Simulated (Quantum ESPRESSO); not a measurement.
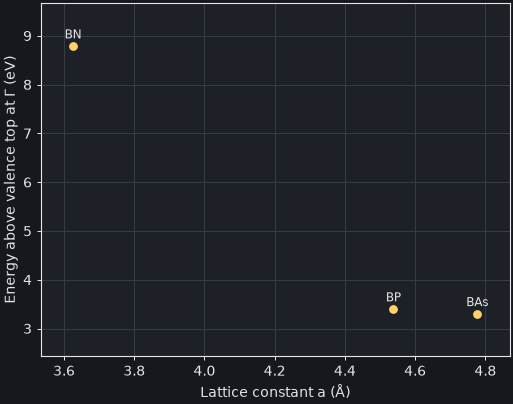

Lowest conduction level at Γ, counted from the valence-band top at Γ, for three zincblende crystals against the lattice constant, each in its database cell. All by Quantum ESPRESSO with PBE, without spin-orbit coupling, no moments; potentials: SSSP 1.3 efficiency PBE.

Q: How does the value at Γ change from N to As?

A: BN 8.79, BP 3.40 and BAs 3.31 eV: it falls at each step to the heavier element.

```
compound  a (Å)    k mesh  Γ (eV)  smallest gap found (eV)
      BN  3.626  13×13×13    8.79                     4.54
      BP  4.538  10×10×10    3.40                     1.25
     BAs  4.777  10×10×10    3.31                     1.17
```

LDA, GGA and most meta-GGA functionals understate gaps. The usual form of BN is layered hexagonal. BAs: spin-orbit coupling is left out, which matters for As. The cells aren't all at rest for this functional, so they lie at different pressures. In BN, BP and BAs the smallest gap lies off the points plotted.

Cost: 3 timed runs behind this (PBE single point; inputs of 2 atoms) needed 5.4 to 14 s of wall time each, on one thread of various Arm Neoverse and Intel Xeon processors. The hosts were shared with other jobs, which can slow a run. Quantum ESPRESSO was version 7.5.
